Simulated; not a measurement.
# Run report: KMg$_{15}$O$_{16}$ (charge −1), geometry relaxation (part 2 of 2)

The same run, continued: KMg$_{15}$O$_{16}$ (defect cell, 32 atoms in the cell, total charge −1); DFT PBE, scalar-relativistic, plane waves, PAW, no spin polarisation; cutoff 420 eV, 2×2×2 k-mesh, Gaussian smearing of 0.02 eV. The structure derives from a Materials Project entry. It belongs to a series of runs on one base structure; here: K_Mg, charge -1, atoms relaxed at the host's cell.

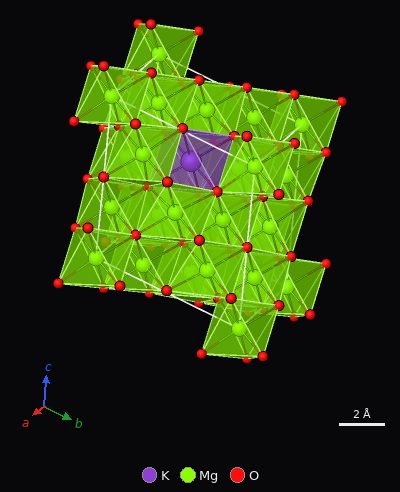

**Figure 1.** The geometry at step 2 of the log (polyhedral view of the cell of the calculation, seen slightly off an axis; polyhedra are completed across the faces of the cell).

**Output, continued**
```
  k-point 1: bands = ["-64.6520", "-64.6497", "-64.6497", "-64.6482", "-64.6480", "-64.6480", "-64.6480", "-64.6478", "-64.6464", "-64.6462", "-64.6462", "-64.6455", "-63.7037", "-63.7037", "-63.7037", "-31.4557", "-31.4375", "-31.4375", "-31.4360", "-31.4338", "-31.4338", "-31.4320", "-31.4274", "-31.4262", "-31.4262", "-31.4226", "-31.4221", "-31.4189", "-31.4163", "-31.4136", "-31.4136", "-31.4089", "-31.4081", "-31.4081", "-31.4048", "-31.4037", "-31.3987", "-31.3987", "-31.3959", "-31.3931", "-31.3931", "-31.3895", "-31.3889", "-31.3864", "-31.3857", "-31.3845", "-31.3829", "-31.3829", "-31.3786", "-31.3786", "-31.3709", "-30.4901", "-30.4901", "-30.4893", "-30.4893", "-30.4884", "-30.4884", "-30.4308", "-30.4308", "-30.4308", "-18.2241", "-8.9414", "-8.4280", "-8.4280", "-8.2850", "-8.2034", "-8.1198", "-7.9217", "-7.8701", "-7.8701", "-7.7596", "-7.7596", "-7.6871", "-7.6594", "-7.5888", "-7.4800", "-7.4750", "-1.8976", "-1.8817", "-1.8817", "3.8242", "3.8242", "3.8409", "4.2732", "4.4015", "4.4015", "4.5769", "4.6356", "4.6356", "4.6493", "4.9254", "5.0359", "5.0359", "5.0845", "5.1416", "5.3535", "5.6842", "5.6842", "5.9118", "6.3924", "6.3924", "6.4195", "6.5450", "6.6119", "6.6726", "6.6915", "6.7650", "6.7650", "6.8878", "6.9075", "6.9075", "6.9444", "6.9487", "6.9487", "7.2172", "7.2172", "7.2627", "7.3153", "7.3153", "7.4021", "7.4696", "7.4979", "7.5756", "7.6793", "7.6793", "7.9150", "7.9990", "7.9990", "13.8248", "15.9623", "16.0031", "16.0031", "16.5001", "16.5290", "16.6524", "16.6524", "16.7189", "16.7692", "17.0028", "17.0028", "17.4487", "18.2946", "18.5471", "18.5663", "18.5911", "18.5911", "18.8876", "18.9216", "18.9216", "19.1573", "19.2588", "19.6294", "19.7949", "19.7949", "19.9592", "19.9898", "20.1416", "20.1416", "20.4935", "20.4935"]
--- Relaxed structure (3 steps of the walk, 3 accepted, 0 SCFs on fresh bases) ---
  F+E_penalty+E_count = -39504.92243212 eV   max|allowed force component| = 3.869e-3 eV/Å
  atoms:
    - { symbol: K, position: [0.75, 0.49999999999999994, 0.7500000000000001] }
    - { symbol: Mg, position: [0.0013478398515680025, 0.5, 0.498652160148432] }
    - { symbol: Mg, position: [0.75, 0.7513478398515681, 0.49865216014843194] }
    - { symbol: Mg, position: [0.25000000000000006, 0.5, 0.25] }
    - { symbol: Mg, position: [0.0013478398515680279, 0.7513478398515681, 0.2526956797031359] }
    - { symbol: Mg, position: [0.75, 0.0, 0.24999999999999994] }
    - { symbol: Mg, position: [0.498652160148432, 0.5, 0.0013478398515680376] }
    - { symbol: Mg, position: [0.2526956797031359, 0.7513478398515681, 0.0013478398515680279] }
    - { symbol: Mg, position: [0.001347839851568038, 0.0026956797031360657, 0.001347839851568038] }
    - { symbol: Mg, position: [0.7500000000000001, 0.24865216014843194, 0.0013478398515680556] }
    - { symbol: Mg, position: [0.49865216014843194, 0.7513478398515681, 0.75] }
    - { symbol: Mg, position: [0.24999999999999994, 0.0, 0.75] }
    - { symbol: Mg, position: [0.0013478398515680556, 0.24865216014843194, 0.7500000000000001] }
    - { symbol: Mg, position: [0.498652160148432, -0.0026956797031360055, 0.498652160148432] }
    - { symbol: Mg, position: [0.24730432029686392, 0.24865216014843194, 0.49865216014843194] }
    - { symbol: Mg, position: [0.49865216014843194, 0.24865216014843194, 0.24730432029686392] }
    - { symbol: O, position: [0.022146167253623228, 0.5, 0.022146167253623228] }
    - { symbol: O, position: [0.25000000000000006, 0.5, 0.75] }
    - { symbol: O, position: [0.022146167253623214, 0.7721461672536233, 0.7500000000000001] }
    - { symbol: O, position: [0.4778538327463768, 0.5, 0.4778538327463768] }
    - { symbol: O, position: [0.24999999999999994, 0.7500000000000001, 0.5000000000000001] }
    - { symbol: O, position: [0.0, 0.0, 0.5] }
    - { symbol: O, position: [0.75, 0.5, 0.25000000000000006] }
    - { symbol: O, position: [0.5, 0.75, 0.25000000000000006] }
    - { symbol: O, position: [0.25, -1.5930694136775607e-21, 0.25] }
    - { symbol: O, position: [3.1861388273551134e-21, 0.25, 0.25] }
    - { symbol: O, position: [0.7500000000000001, 0.7721461672536234, 0.02214616725362325] }
    - { symbol: O, position: [0.5, 0.0, 0.0] }
    - { symbol: O, position: [0.25, 0.25, -4.779208241032706e-21] }
    - { symbol: O, position: [0.7500000000000001, -1.5930694136775576e-21, 0.7500000000000001] }
    - { symbol: O, position: [0.4778538327463768, 0.22785383274637674, 0.7500000000000001] }
    - { symbol: O, position: [0.7500000000000001, 0.22785383274637674, 0.4778538327463768] }
```

**Trajectory as extended XYZ (Å, eV, eV/Å), 3 frames, from step=1 to step=3**
```
32
Lattice="-4.2536 -4.2536 4.2536 4.2536 4.2536 4.2536 -4.2536 4.2536 -4.2536" Properties=species:S:1:pos:R:3:forces:R:3 step=1 energy=-39504.91726
K    -4.2536    2.1268    2.1268    0.0000   0.0000   0.0000
Mg    0.0000    4.2424    0.0112    0.0000   0.0135  -0.0135
Mg   -2.1156    2.1268    4.2648   -0.0135   0.0000  -0.0135
Mg    0.0000    2.1268    2.1268    0.0000   0.0000   0.0000
Mg    2.1156    4.2648    2.1268    0.0135  -0.0135   0.0000
Mg   -4.2536   -2.1268    2.1268    0.0000   0.0000   0.0000
Mg    0.0000    0.0112    4.2424    0.0000  -0.0135   0.0135
Mg    2.1156    2.1268    4.2648    0.0135   0.0000  -0.0135
Mg    0.0000    0.0112    0.0112    0.0000  -0.0135  -0.0135
Mg   -2.1380   -2.1268    4.2424    0.0135   0.0000   0.0135
Mg   -2.1156    4.2648    2.1268   -0.0135  -0.0135   0.0000
Mg   -4.2536    2.1268   -2.1268    0.0000   0.0000   0.0000
Mg   -2.1380    4.2424   -2.1268    0.0135   0.0135   0.0000
Mg   -4.2536   -0.0112   -0.0112    0.0000   0.0135   0.0135
Mg   -2.1156    2.1268   -0.0112   -0.0135   0.0000   0.0135
Mg   -2.1156   -0.0112    2.1268   -0.0135   0.0135   0.0000
O     1.9468    2.1268    2.1268   -0.2050   0.0000   0.0000
O    -2.1268    4.2536    0.0000    0.0000   0.0000   0.0000
O     0.0000    6.3804    0.1800    0.0000   0.0000   0.2050
O    -1.9468    2.1268    2.1268    0.2050   0.0000   0.0000
O     0.0000    4.2536    2.1268    0.0000   0.0000   0.0000
O    -2.1268    2.1268   -2.1268    0.0000   0.0000   0.0000
O    -2.1268    0.0000    4.2536    0.0000   0.0000   0.0000
O     0.0000    2.1268    4.2536    0.0000   0.0000   0.0000
O    -2.1268    0.0000    0.0000    0.0000   0.0000   0.0000
O     0.0000    2.1268    0.0000    0.0000   0.0000   0.0000
O     0.0000    0.1800    6.3804    0.0000   0.2050   0.0000
O    -2.1268   -2.1268    2.1268    0.0000   0.0000   0.0000
O     0.0000    0.0000    2.1268    0.0000   0.0000   0.0000
O    -6.3804    0.0000    0.0000    0.0000   0.0000   0.0000
O    -4.2536    2.1268   -0.1800    0.0000   0.0000  -0.2050
O    -4.2536   -0.1800    2.1268    0.0000  -0.2050   0.0000
32
Lattice="-4.2536 -4.2536 4.2536 4.2536 4.2536 4.2536 -4.2536 4.2536 -4.2536" Properties=species:S:1:pos:R:3:forces:R:3 step=2 energy=-39504.92180
K    -4.2536    2.1268    2.1268    0.0000   0.0000   0.0000
Mg    0.0000    4.2427    0.0109    0.0000  -0.0066   0.0066
Mg   -2.1159    2.1268    4.2645    0.0066   0.0000   0.0066
Mg    0.0000    2.1268    2.1268    0.0000   0.0000   0.0000
Mg    2.1159    4.2645    2.1268   -0.0066   0.0066   0.0000
Mg   -4.2536   -2.1268    2.1268    0.0000   0.0000   0.0000
Mg    0.0000    0.0109    4.2427    0.0000   0.0066  -0.0066
Mg    2.1159    2.1268    4.2645   -0.0066   0.0000   0.0066
Mg    0.0000    0.0109    0.0109    0.0000   0.0066   0.0066
Mg   -2.1377   -2.1268    4.2427   -0.0066   0.0000  -0.0066
Mg   -2.1159    4.2645    2.1268    0.0066   0.0066   0.0000
Mg   -4.2536    2.1268   -2.1268    0.0000   0.0000   0.0000
Mg   -2.1377    4.2427   -2.1268   -0.0066  -0.0066   0.0000
Mg   -4.2536   -0.0109   -0.0109    0.0000  -0.0066  -0.0066
Mg   -2.1159    2.1268   -0.0109    0.0066   0.0000  -0.0066
Mg   -2.1159   -0.0109    2.1268    0.0066  -0.0066   0.0000
O     1.9412    2.1268    2.1268   -0.0648   0.0000   0.0000
O    -2.1268    4.2536    0.0000    0.0000   0.0000   0.0000
O     0.0000    6.3804    0.1856    0.0000   0.0000   0.0648
O    -1.9412    2.1268    2.1268    0.0648   0.0000   0.0000
O     0.0000    4.2536    2.1268    0.0000   0.0000   0.0000
O    -2.1268    2.1268   -2.1268    0.0000   0.0000   0.0000
O    -2.1268    0.0000    4.2536    0.0000   0.0000   0.0000
O     0.0000    2.1268    4.2536    0.0000   0.0000   0.0000
O    -2.1268    0.0000    0.0000    0.0000   0.0000   0.0000
O     0.0000    2.1268    0.0000    0.0000   0.0000   0.0000
O     0.0000    0.1856    6.3804    0.0000   0.0648   0.0000
O    -2.1268   -2.1268    2.1268    0.0000   0.0000   0.0000
O     0.0000    0.0000    2.1268    0.0000   0.0000   0.0000
O    -6.3804    0.0000    0.0000    0.0000   0.0000   0.0000
O    -4.2536    2.1268   -0.1856    0.0000   0.0000  -0.0648
O    -4.2536   -0.1856    2.1268    0.0000  -0.0648   0.0000
32
Lattice="-4.2536 -4.2536 4.2536 4.2536 4.2536 4.2536 -4.2536 4.2536 -4.2536" Properties=species:S:1:pos:R:3:forces:R:3 step=3 energy=-39504.92243
K    -4.2536    2.1268    2.1268    0.0000   0.0000   0.0000
Mg    0.0000    4.2421    0.0115    0.0000  -0.0039   0.0039
Mg   -2.1153    2.1268    4.2651    0.0039   0.0000   0.0039
Mg    0.0000    2.1268    2.1268    0.0000   0.0000   0.0000
Mg    2.1153    4.2651    2.1268   -0.0039   0.0039   0.0000
Mg   -4.2536   -2.1268    2.1268    0.0000   0.0000   0.0000
Mg    0.0000    0.0115    4.2421    0.0000   0.0039  -0.0039
Mg    2.1153    2.1268    4.2651   -0.0039   0.0000   0.0039
Mg    0.0000    0.0115    0.0115    0.0000   0.0039   0.0039
Mg   -2.1383   -2.1268    4.2421   -0.0039   0.0000  -0.0039
Mg   -2.1153    4.2651    2.1268    0.0039   0.0039   0.0000
Mg   -4.2536    2.1268   -2.1268    0.0000   0.0000   0.0000
Mg   -2.1383    4.2421   -2.1268   -0.0039  -0.0039   0.0000
Mg   -4.2536   -0.0115   -0.0115    0.0000  -0.0039  -0.0039
Mg   -2.1153    2.1268   -0.0115    0.0039   0.0000  -0.0039
Mg   -2.1153   -0.0115    2.1268    0.0039  -0.0039   0.0000
O     1.9384    2.1268    2.1268   -0.0008   0.0000   0.0000
O    -2.1268    4.2536    0.0000    0.0000   0.0000   0.0000
O     0.0000    6.3804    0.1884    0.0000   0.0000   0.0008
O    -1.9384    2.1268    2.1268    0.0008   0.0000   0.0000
O     0.0000    4.2536    2.1268    0.0000   0.0000   0.0000
O    -2.1268    2.1268   -2.1268    0.0000   0.0000   0.0000
O    -2.1268    0.0000    4.2536    0.0000   0.0000   0.0000
O     0.0000    2.1268    4.2536    0.0000   0.0000   0.0000
O    -2.1268    0.0000    0.0000    0.0000   0.0000   0.0000
O     0.0000    2.1268    0.0000    0.0000   0.0000   0.0000
O     0.0000    0.1884    6.3804    0.0000   0.0008   0.0000
O    -2.1268   -2.1268    2.1268    0.0000   0.0000   0.0000
O     0.0000    0.0000    2.1268    0.0000   0.0000   0.0000
O    -6.3804    0.0000    0.0000    0.0000   0.0000   0.0000
O    -4.2536    2.1268   -0.1884    0.0000   0.0000  -0.0008
O    -4.2536   -0.1884    2.1268    0.0000  -0.0008   0.0000
```

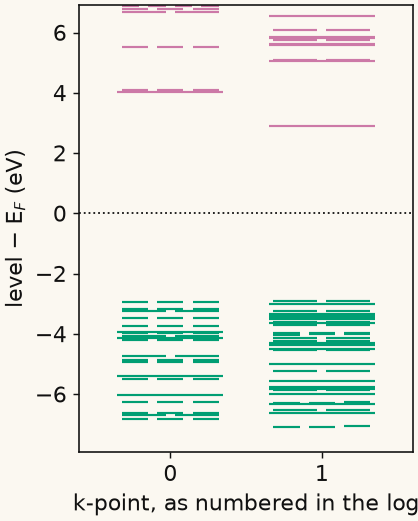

**Figure 2.** Kohn–Sham levels near the Fermi level (dotted) at the few k-points that the log prints; levels within 0.02 eV of each other stand side by side. Among these points the highest filled and lowest empty levels are 5.83 eV apart, which is the gap on the mesh.

This output came from the following input.

**The input**
```yaml
crystal:
  lattice:
    - [-4.2535896552, -4.2535896552, 4.2535896552]
    - [4.2535896552, 4.2535896552, 4.2535896552]
    - [-4.2535896552, 4.2535896552, -4.2535896552]
  atoms:
    - { symbol: K, position: [0.75, 0.5, 0.75] }
    - { symbol: Mg, position: [0.0013179703, 0.5, 0.4986820297] }
    - { symbol: Mg, position: [0.75, 0.7513179703, 0.4986820297] }
    - { symbol: Mg, position: [0.25, 0.5, 0.25] }
    - { symbol: Mg, position: [0.0013179703, 0.7513179703, 0.2526359405] }
    - { symbol: Mg, position: [0.75, 0.0, 0.25] }
    - { symbol: Mg, position: [0.4986820297, 0.5, 0.0013179703] }
    - { symbol: Mg, position: [0.2526359405, 0.7513179703, 0.0013179703] }
    - { symbol: Mg, position: [0.0013179703, 0.0026359405, 0.0013179703] }
    - { symbol: Mg, position: [0.75, 0.2486820297, 0.0013179703] }
    - { symbol: Mg, position: [0.4986820297, 0.7513179703, 0.75] }
    - { symbol: Mg, position: [0.25, 0.0, 0.75] }
    - { symbol: Mg, position: [0.0013179703, 0.2486820297, 0.75] }
    - { symbol: Mg, position: [0.4986820297, -0.0026359405, 0.4986820297] }
    - { symbol: Mg, position: [0.2473640595, 0.2486820297, 0.4986820297] }
    - { symbol: Mg, position: [0.4986820297, 0.2486820297, 0.2473640595] }
    - { symbol: O, position: [0.0211573894, 0.5, 0.0211573894] }
    - { symbol: O, position: [0.25, 0.5, 0.75] }
    - { symbol: O, position: [0.0211573894, 0.7711573894, 0.75] }
    - { symbol: O, position: [0.4788426106, 0.5, 0.4788426106] }
    - { symbol: O, position: [0.25, 0.75, 0.5] }
    - { symbol: O, position: [0.0, 0.0, 0.5] }
    - { symbol: O, position: [0.75, 0.5, 0.25] }
    - { symbol: O, position: [0.5, 0.75, 0.25] }
    - { symbol: O, position: [0.25, 0.0, 0.25] }
    - { symbol: O, position: [0.0, 0.25, 0.25] }
    - { symbol: O, position: [0.75, 0.7711573894, 0.0211573894] }
    - { symbol: O, position: [0.5, 0.0, 0.0] }
    - { symbol: O, position: [0.25, 0.25, 0.0] }
    - { symbol: O, position: [0.75, 0.0, 0.75] }
    - { symbol: O, position: [0.4788426106, 0.2288426106, 0.75] }
    - { symbol: O, position: [0.75, 0.2288426106, 0.4788426106] }
  host:
    lattice:
      - [0.0, 2.1267948276, 2.1267948276]
      - [2.1267948276, 0.0, 2.1267948276]
      - [2.1267948276, 2.1267948276, 0.0]
    atoms:
      - { symbol: Mg, position: [0.0, 0.0, 0.0] }
      - { symbol: O, position: [0.5, 0.5, 0.5] }
total_charge: -1
basis:
  ecutwfc: 420
  xc_grid: 2
kpoints:
  mp_grid: { grid: [2, 2, 2], shift: [0.5, 0.5, 0.5] }
hamiltonian:
  xc: pbe
scf:
  occupations: { method: gaussian, width: 0.02 }
output:
  forces: true
  stress: false
  eigenvalues: true
  charged_corrections:
    defect_position: [0.75, 0.5, 0.75]
    epsilon: [[11.1919, 0.0, 0.0], [0.0, 11.1919, 0.0], [0.0, 0.0, 11.1919]]
relax:
  adjacent_minimum: "off"
  f_tol: 0.03
  max_steps: 40
```

Command:
```bash
dft run input.yaml --threads 8 --pin off --max-ram 16384MiB --backend cpu --events-out ev --progress --plain --runs-dir out
```

**Key numbers**

- outcome: converged
- electrons treated: 256
- free energy: −39504.9224 eV
- Fermi energy: 10.912 eV
- gap on the k-point mesh: 5.83 eV
- final volume: 307.84 Å³
- largest force (length of the vector) at the end: 0.005 eV/Å
- hardware: 8 threads of Arm Neoverse V1, 24 GiB of memory available, shared host
- wall time: 4.7 s (CPU time 31 s)
- peak memory: 0.78 GiB
